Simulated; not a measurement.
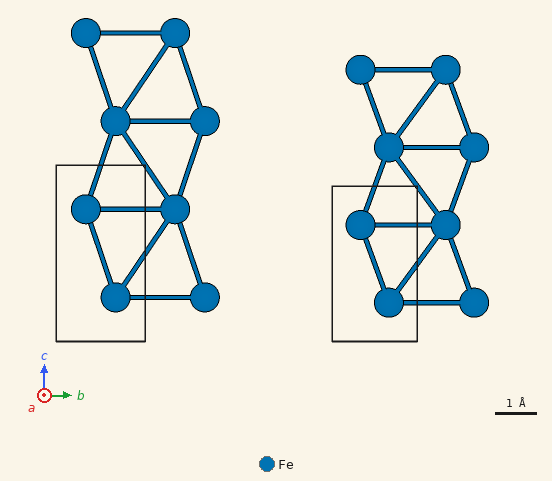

Two geometries of crystalline Fe (built on the database_194 type) (coarse preliminary run), drawn at one scale. One is the start of a relaxation, the other its converged end. The picture is a ball-and-stick view of the cell of the calculation, repeated 1 × 2 × 2 with one cell outlined, seen along the a axis.

Level of theory: DFT r2SCAN, scalar-relativistic, plane waves, PAW. (plane-wave cutoff 500 eV; k-point mesh 9 × 9 × 4; occupations gaussian; smearing width 0.1 eV; collinear spin; cell and atoms relaxed; force threshold 0.04 eV/Å; at most 70 steps)

Which geometry has the lower energy?

Answer. The left one is the relaxed one. Case: structure listed in a database for this formula (P6_3/mmc, No. 194). Over 5 accepted moves (6 points after the start) the energy falls by 393 meV per atom. All forces vanish by symmetry, so only the cell relaxes. The pressure goes from 52.56 to 0.13 GPa. At 1 point the geometry stayed and the basis and grid were re-selected for the new cell (energy shift of 4.3 meV per atom at most each time). No atom moves by more than 0.005 Å relative to the cell. The volume changes by +24.5 %, with a = b 2.434 → 2.549 Å (+4.7 %), c 3.842 → 4.361 Å (+13.5 %). Some distances before and after: Fe–Fe 2.380 → 2.631 Å, Fe–Fe 2.434 → 2.549 Å. The space group stays P6_3/mmc (No. 194).

Limits of the set-up: the k-point mesh may be coarse for a cell with partly filled bands.

The r2SCAN cell relaxation behind this (2 atoms in its input) took 27 s of wall time on one thread (processor not recorded). The program was a development build.
